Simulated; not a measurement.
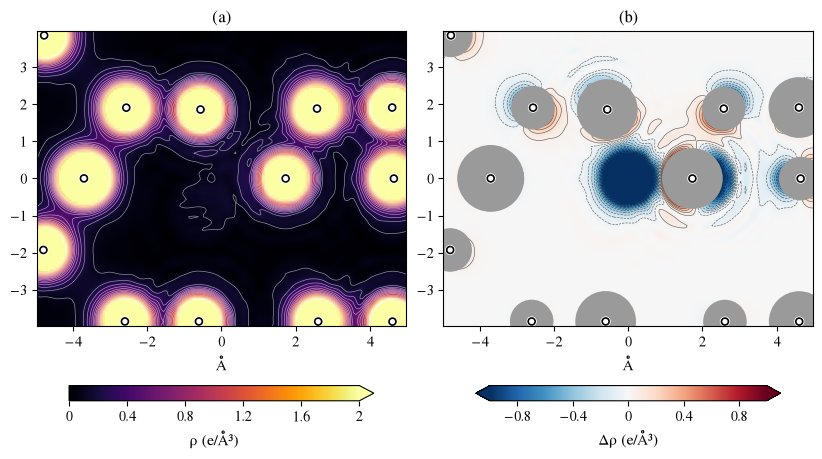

A point defect in Zn3InGaO6, in a 44-site supercell (relaxed): (a) valence pseudo-density and (b) its difference from the perfect crystal, on a plane through the defect site (centre) and two of its neighbours; periodic copies of the defect may show near the edges. Circles mark nuclei; grey discs cover the cores in (b).

Host space group R3m; k mesh 2×2×1, Gaussian smearing of 0.05 eV; spin-polarised. The host cell comes from a database of computed structures, not from a measurement. Periodic copies of the defect are only 6.7 Å apart, so its states may overlap. The defect started at one place with small seeded moments; other sites and spin states weren't tried.

The calculation used DFT PBE, scalar-relativistic, plane waves, PAW.

Which defect is it: interstitial H, an oxygen vacancy or a gallium vacancy?

An oxygen vacancy: the site holds no atom, and the density that its bonds or shells gave is missing. Counted by group (filled d shells left out), the cell holds 6 valence electrons fewer than the perfect one, and no moment.

Run times: 3 timed runs behind this (inputs of 43 to 44 atoms) needed 7.9 s to 4.7 min of wall time each, on 4 threads of Intel Xeon Platinum 8259CL (Skylake/Cascade Lake). The machines were shared, so the times are rough. The program was a development build.
